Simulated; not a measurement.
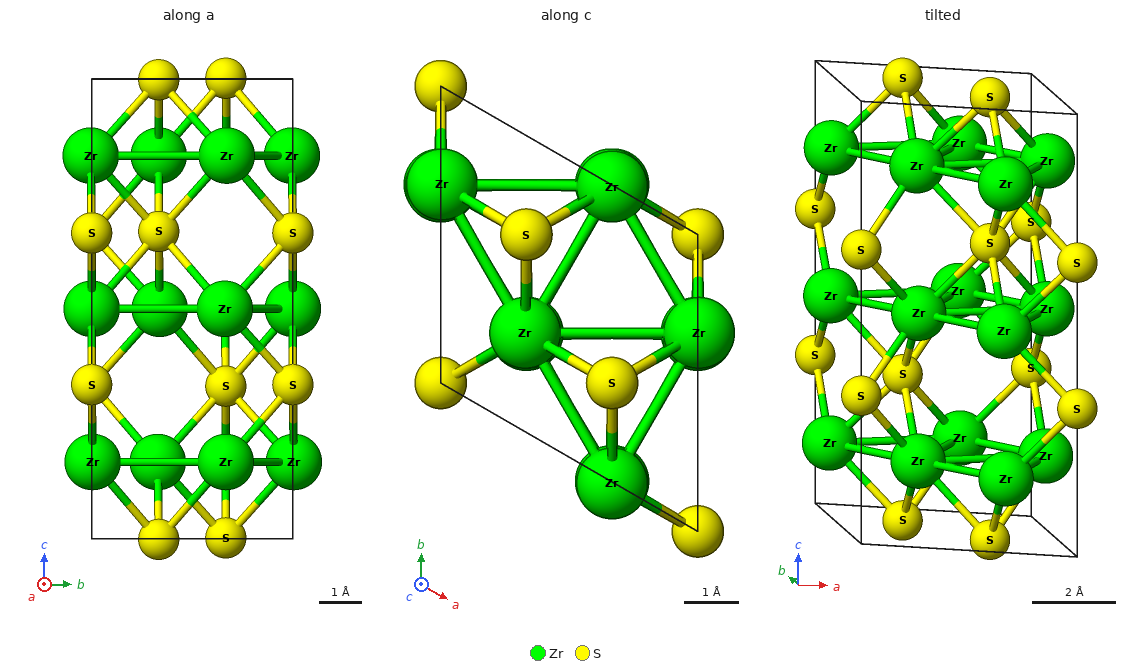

Structure drawing (ball-and-stick), viewed along the a axis, along the c axis and slightly off an axis. The edges of the conventional unit cell are marked. Cell: a = 5.550 Å, b = 5.550 Å, c = 10.980 Å, α = 90.00°, β = 90.00°, γ = 120.00°.

Caption:

- The structure is one of Zr$_{3}$S$_{2}$.
- Space group R32 (No. 155), lattice rhombohedral (trigonal R).
- Atoms per cell: 15 (9 Zr, 6 S).
- With all contacts inside bonding distance counted, the coordination numbers are Zr 10 and S 6. Some metal-metal contacts may not be counted.

The initial geometry was a structure listed in the Materials Project. The cell was then strained or its atoms displaced on purpose. A calculation with the program used it as input.

The PBEsol single point behind this (5 atoms in its input) took 19 s (wall time) on one thread of Intel Xeon 6975P-C (Granite Rapids), with a peak memory of 0.69 GiB. The host was shared, and the program was a development build.
